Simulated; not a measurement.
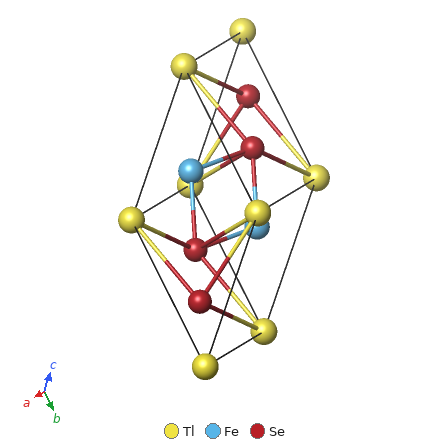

System: TlFe₂Se₂, space group I4/mmm (No. 139). The picture shows the cell.

Starting cell:
```yaml
crystal:
  lattice:
    - [-1.85135, 1.85135, 7.69423]
    - [1.85135, -1.85135, 7.69423]
    - [1.85135, 1.85135, -7.69423]
  atoms:
    - { symbol: Tl, position: [0.00000, 0.00000, 0.00000] }
    - { symbol: Fe, position: [0.75000, 0.25000, 0.50000] }
    - { symbol: Fe, position: [0.25000, 0.75000, 0.50000] }
    - { symbol: Se, position: [0.64270, 0.64270, 0.00000] }
    - { symbol: Se, position: [0.35730, 0.35730, 0.00000] }
```

Computed with an electronic-structure code: several magnetic starts of one crystal ranked at fixed atoms, signs over the magnetic atoms (u up, d down); plane-wave DFT of a periodic cell. Level: PBE.

cell charge 0 e; exact exchange fraction 0; potentials PAW default; wave cutoff 420 eV; k mesh 14x14x14; k shift none; occupation rule Gaussian; occupation width 0.1 eV.

Key: 1 = non-magnetic; 2 = ferromagnetic; 3 = parallel large; 4 = antiferromagnetic (signs ud); 5 = parallel small.

Describe the result: the energy above the lowest of each magnetic start.

Among these starts the lowest are no. 2, no. 3 and no. 5, which are equal within what the calculation resolves; the next, no. 4, is 68 meV/atom higher. In rising order: no. 2 (0), no. 3 (0), no. 5 (0), no. 4 (68), no. 1 (220), in meV/atom. The largest site moment, in μB, is 0.000 for no. 1, 2.713 for no. 2, 2.713 for no. 3, 2.320 for no. 4 and 2.713 for no. 5. The final order is non-magnetic for no. 1, ferromagnetic for no. 2, ferromagnetic for no. 3, antiferromagnetic for no. 4 and ferromagnetic for no. 5.

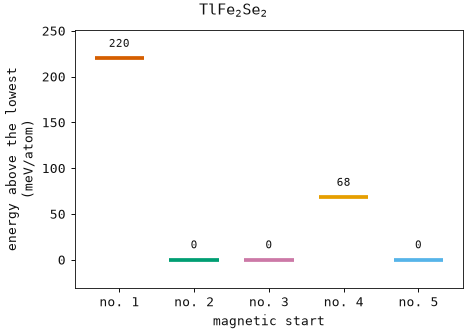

Run times: 5 timed runs behind this (PBE single point; inputs of 5 atoms) took 82 s to 10 min of wall time each (median 5.6 min), on one thread of Arm Neoverse V1. Launch command: `dft run input.yaml --threads 1 --pin off --max-ram 2560MiB --backend cpu --events-out ev --progress --plain --runs-dir out`. The hosts were shared with other jobs. The program was a development build.
